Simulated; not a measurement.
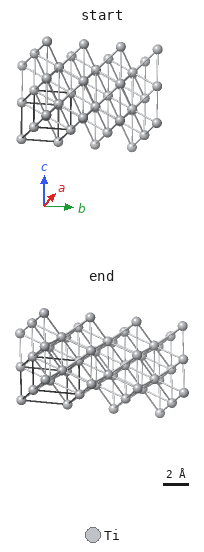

The structure of solid Ti (set up in P-1) before (top) and after (bottom) a relaxation, at one scale.

A ball-and-stick model of the cell of the calculation, repeated 2 × 3 × 2 with one cell outlined, seen from a free direction.

Case: cell sheared at random, sigma 0.06, atoms nudged by 0.01 Å; relaxed back.

Theory: DFT r2SCAN, scalar-relativistic, plane waves, PAW. Set-up: plane-wave cutoff 500 eV; k-point mesh 10 × 10 × 10; occupations gaussian; smearing width 0.15 eV; no spin polarisation; cell and atoms relaxed; force threshold 0.01 eV/Å; at most 80 steps.

### Summarise the run.

The largest moves relative to the cell, 0.013 Å, are those of Ti atoms. The volume changes by +1.2 %, with a 3.252 → 2.914 Å (−10.4 %), b 3.308 → 4.089 Å (+23.6 %), c 3.202 → 2.914 Å (−9.0 %), α 86.8° → 90.0°, β 88.1° → 90.1°, γ 93.4° → 90.0°. Some distances before and after: Ti–Ti 3.252 → 2.914 Å, Ti–Ti 3.202 → 2.914 Å, Ti–Ti 2.664 → 2.904 Å, Ti–Ti 2.685 → 2.904 Å. Within 0.06 Å the space group is C2/m at the start and Fm-3m at the end; at a tighter tolerance it can be lower. The energy falls by 74.9 meV per atom in 11 accepted moves (13 points after the start). Largest force component: 0.079 eV/Å at the start, 0.00027 eV/Å at the end. Pressure: 0.26 GPa at the start and 0.01 GPa at the end. At 2 points the geometry stayed and the basis and grid were re-selected for the new cell (energy shift of 1.4 meV per atom at most each time). The run took 16 min on 1 thread of AMD EPYC (Zen 3) (shared host), peak memory 0.8 GiB.
